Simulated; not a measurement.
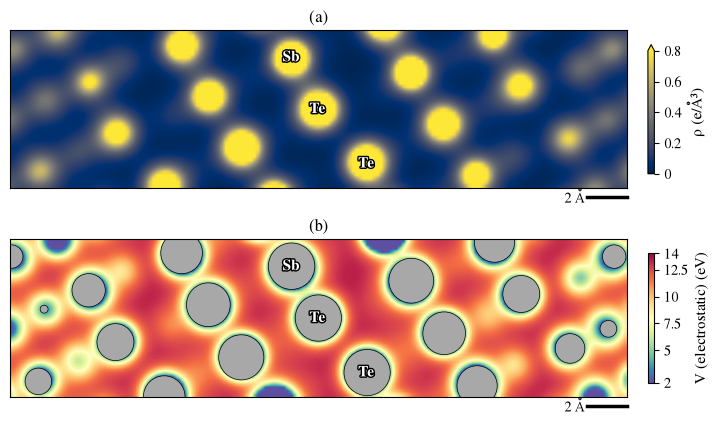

The picture shows: Sb2Te3. (a) valence pseudo-density; (b) electrostatic potential (local pseudopotential plus Hartree) felt by an electron on the (111) plane of the conventional cell. Grey discs cover the atomic cores in the potential map.

Space group R-3m.

All numbers below come from an electronic-structure code Kohn-Sham DFT of a periodic cell, LDA, built-in PAW accurate.

The density is the valence pseudo-density of a PAW calculation; it isn't the true density close to the nuclei.

```cif
data_structure
_symmetry_space_group_name_H-M 'P 1'
_symmetry_Int_Tables_number 1
_cell_length_a 4.2640
_cell_length_b 4.2640
_cell_length_c 30.4580
_cell_angle_alpha 90.000
_cell_angle_beta 90.000
_cell_angle_gamma 120.000
_cell_volume 479.59
loop_
_atom_site_label
_atom_site_type_symbol
_atom_site_fract_x
_atom_site_fract_y
_atom_site_fract_z
_atom_site_occupancy
Te1 Te 0.00000 0.00000 0.00000 1
Te2 Te 0.66667 0.33333 0.33333 1
Te3 Te 0.33333 0.66667 0.66667 1
Te4 Te 0.00000 0.00000 0.21280 1
Te5 Te 0.66667 0.33333 0.54613 1
Te6 Te 0.33333 0.66667 0.87947 1
Te7 Te 0.66667 0.33333 0.12053 1
Te8 Te 0.33333 0.66667 0.45387 1
Te9 Te 0.00000 0.00000 0.78720 1
Sb1 Sb 0.33333 0.66667 0.26787 1
Sb2 Sb 0.00000 0.00000 0.60120 1
Sb3 Sb 0.66667 0.33333 0.93453 1
Sb4 Sb 0.33333 0.66667 0.06547 1
Sb5 Sb 0.00000 0.00000 0.39880 1
Sb6 Sb 0.66667 0.33333 0.73213 1
```

**What do the fields say about this system?**

Atoms in the plane: Te and Sb.
Atoms just off the plane (Te, 0.3 Å away and Sb, 0.3 Å away) can leave unmarked features too.
Sb–Te (2.98 Å): the density is about 0.32 e/Å³ at the midpoint.
Between the atoms the lowest density in this plane is 0.01 e/Å³.
Outside the cores the potential energy rises away from the atoms and is highest about 2.7 Å from the nearest atoms; its zero is arbitrary.

Time and hardware: the LDA single point behind this (5 atoms in its input) needed 19 s of wall time on 2 threads of Arm Neoverse V1, with a peak memory of 0.62 GiB. Command: `dft run input.yaml --threads 2 --pin off --max-ram 5120MiB --backend cpu --events-out ev --progress --plain --runs-dir out`. The host was shared, so the time is rough. The program was a development build.
